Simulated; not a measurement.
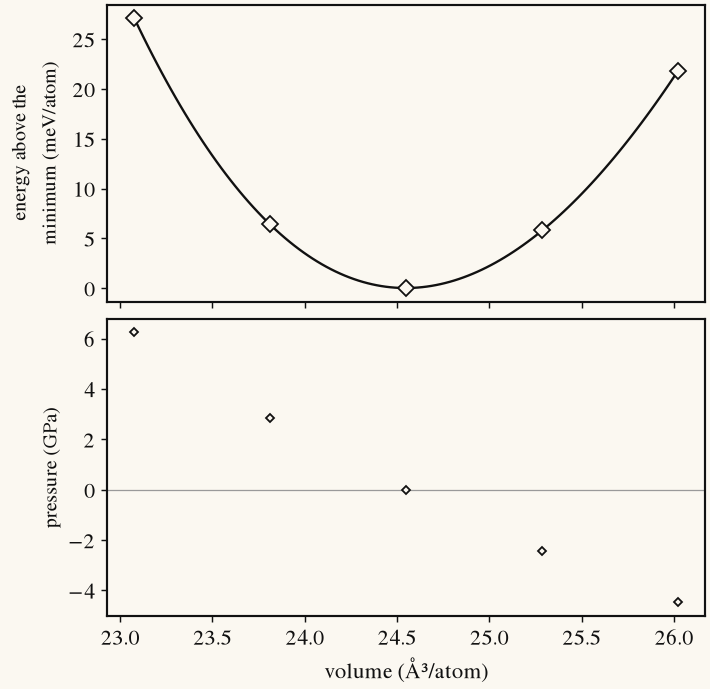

The figure shows the energy above the minimum and pressure against volume for ZrSnTe, space group P4/nmm (No. 129).

Cell as given: a = 4.093 Å, b = 4.093 Å, c = 8.794 Å, α = 90.00°, β = 90.00°, γ = 90.00°; 6 atoms.

Method: third-order Birch-Murnaghan fit to density functional energies at scaled volumes of the given relaxed cell, shape and atoms relaxed at each volume (as far as symmetry leaves them free); energies count from the fitted minimum; plane waves with PAW datasets, Γ-centred k mesh. Level: r2SCAN, no spin polarisation.

```
       setting     value
   wave cutoff    500 eV
        k mesh   10×10×4
   occupations  Gaussian
smearing width    0.1 eV
```

> Give the fitted equation-of-state parameters.

A third-order Birch–Murnaghan fit gives V0 = 24.55 Å³/atom, B0 = 87.8 GPa and B′ = 4.6.

> Read off the course of the pressure.

It falls from 6.25 GPa at volume 23.078 Å³/atom to −4.47 GPa at 26.024 Å³/atom, and changes sign near 24.55 Å³/atom.

> Is there a gap?

No, the levels on the k mesh show a metal at every point.

Wall time of the runs with 6 atoms in the input, where recorded: r2SCAN fixed-volume relaxation (4 runs), 2.1 to 2.2 min each; r2SCAN cell relaxation, 2.6 min. They ran on 2 threads of Arm Neoverse V1. Each time covers all that its run computed. The hosts were shared, and the program was a development build.
